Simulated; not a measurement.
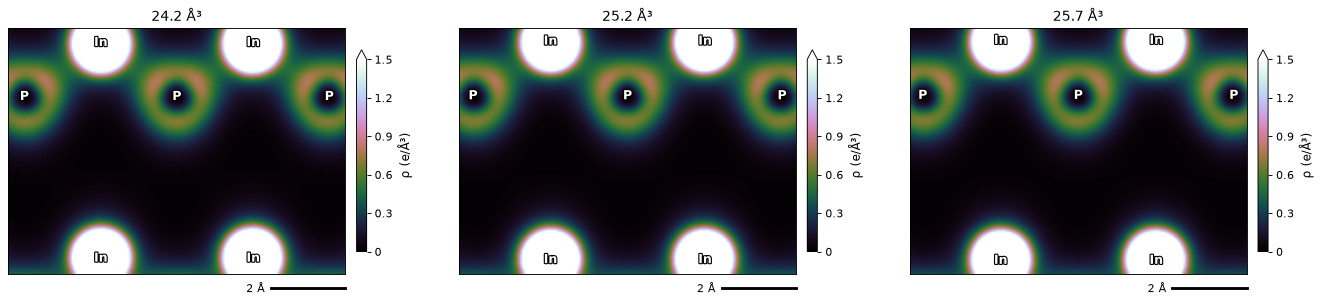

InP. The valence electron density of cells scaled evenly to different volumes (given per atom above each panel), on the (11̄0) plane of each (indices in the axes of the cell below), at one length scale and on one colour scale.

The calculation used Kohn-Sham DFT of a periodic cell, revPBE, built-in PAW.

Core electrons are frozen (PAW), and the valence fields are smoothed inside the atomic spheres.

The largest cell:

```xyz
2
Lattice="0.0000 2.9499 2.9499 2.9499 0.0000 2.9499 2.9499 2.9499 0.0000" Properties=species:S:1:pos:R:3 pbc="T T T"
In    0.0000    0.0000    0.0000
P     4.4249    4.4249    4.4249
```

| volume (Å³/atom) | In–P contact in the plane (Å) | ρ at its midpoint (e/Å³) | pressure (GPa) | gap on the mesh (eV) | 
| --- | --- | --- | --- | --- |
| 24.16 | 2.504 | 0.480 | 8.1 | 1.04 | 
| 24.66 | 2.521 | ? | ? | ? | 
| 25.17 | 2.538 | 0.455 | 4.7 | 0.82 | 
| 25.67 | 2.555 | 0.444 | 3.2 | 0.71 | 

**What values belong in the row with question marks?**

Over the known rows ln ρ falls by 1.54 per Å of In–P distance (a least-squares line), which gives 0.467 e/Å³ at 2.521 Å; the calculation gives 0.467 e/Å³. For the pressure, a straight line in volume between the neighbouring rows gives 6.4 GPa; the calculation gives 6.3. For the gap on the mesh, a straight line in volume between the neighbouring rows gives 0.93 eV; the calculation gives 0.93.

Cost: 4 timed runs behind this (revPBE single point; inputs of 2 atoms) took 1.5 to 1.6 s of wall time each, on 2 threads of Arm Neoverse V2. Launch command: `dft run input.yaml --threads 2 --pin off --max-ram 5120MiB --backend cpu --events-out ev --progress --plain --runs-dir out`. The hosts were shared, so the times are rough. The program was a development build.
